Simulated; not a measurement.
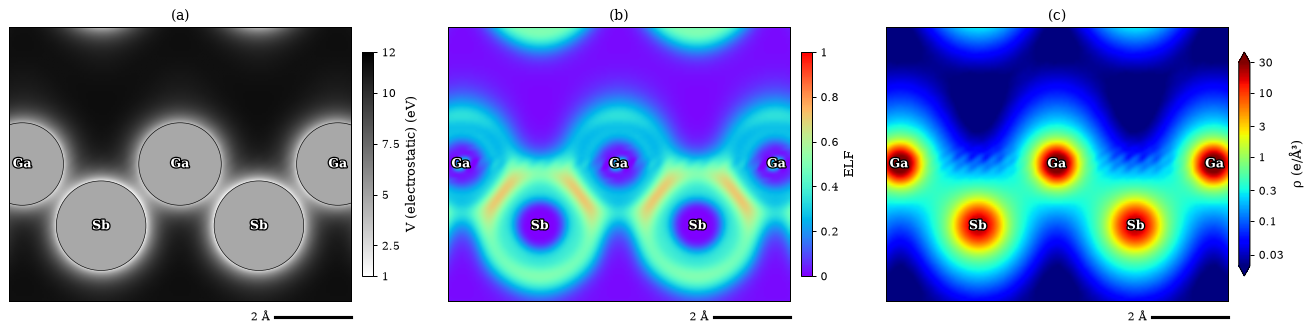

Figure. GaSb. (a) electrostatic potential energy of an electron; (b) ELF; (c) valence pseudo-density on the (010) plane of the conventional cell. Grey discs cover the atomic cores in the potential map.

Space group I-4m2; changed on purpose from its base cell (strain -0.050 along x and y, +0.050 along z, atoms carried along); computed pressure about 3 GPa in this cell.

These are results of DFT PBE, scalar-relativistic, plane waves, PAW, not measurements.

**Interpret the plot.**

Atoms in the plane: Ga and Sb. Ga–Sb (2.65 Å): ρ is about 0.42 e/Å³ halfway; the ELF peaks at about 0.70 between the atoms. Between the atoms the lowest density in this plane is 0.01 e/Å³. The features right at Ga lie inside the PAW spheres, where the map follows smoothed inner orbitals and isn't to be read closely. Outside the cores the potential energy rises away from the atoms and is highest about 2.6 Å from the nearest atoms; its zero is arbitrary.

The PBE single point behind this (2 atoms in its input) needed 52 s of wall time on 2 threads of Intel Xeon at 2.5 GHz (Skylake/Cascade Lake), with a peak memory of 0.67 GiB. The host was shared, and the program was a development build.
